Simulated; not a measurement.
System: HfO₂ (space group P2_1/c).

How it was computed, with an electronic-structure code: plane-wave DFT, no spin polarisation; energies at scaled volumes of the given cell, shape and fractions fixed, counted from the fit's minimum, third-order Birch-Murnaghan fit. All runs: no spin polarisation.

- k mesh: 5×5×5
- occupations: Fermi–Dirac
- smearing width: 0.05 eV
- potentials: built-in PAW
- wave cutoff: 420 eV

Settings that differ: PBEsol + D3(BJ): density cutoff 1680 eV; rPW86-PBE + rVV10: density cutoff 2100 eV.

Predict the energy against volume, with one curve for each functional. The cases: PBEsol + D3(BJ); rPW86-PBE + rVV10.

The fitted equilibrium volumes, smallest first, are PBEsol + D3(BJ) 11.317, rPW86-PBE + rVV10 11.956 Å³/atom. The fitted bulk moduli, smallest first, are rPW86-PBE + rVV10 233.2, PBEsol + D3(BJ) 256.0 GPa.

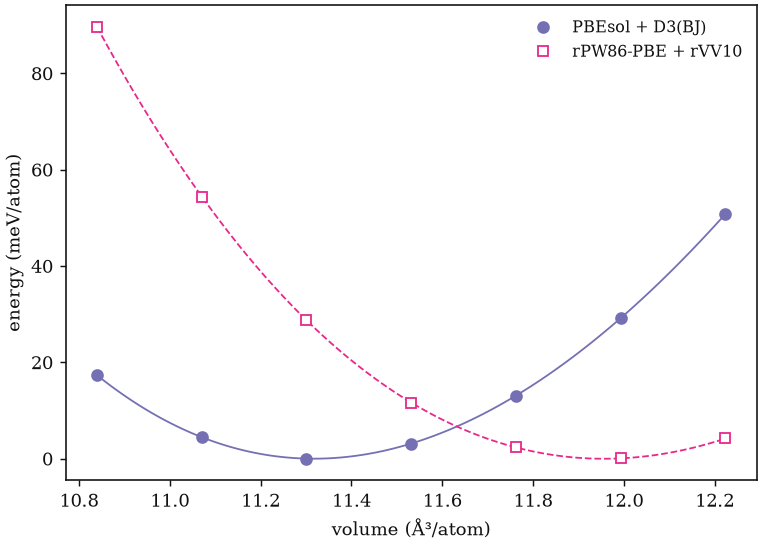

Note: the functional was run on potentials made for another functional (rPW86-PBE + rVV10); the atomic fractions, and in a volume scan the shape, are frozen while scaling, which makes layered, chain and framework solids too stiff.

Timing: 16 timed runs behind this (inputs of 12 atoms) needed 17 s to 2.6 min of wall time each (median 21 s), on 2 threads of Arm Neoverse V2. Among them: PBEsol+D3(BJ) single point (7 runs), 17 to 29 s each; PBEsol+D3(BJ) equation of state, 2.2 min. The times give a sense of scale, and aren't a controlled comparison. The hosts were shared, and the program was a development build.
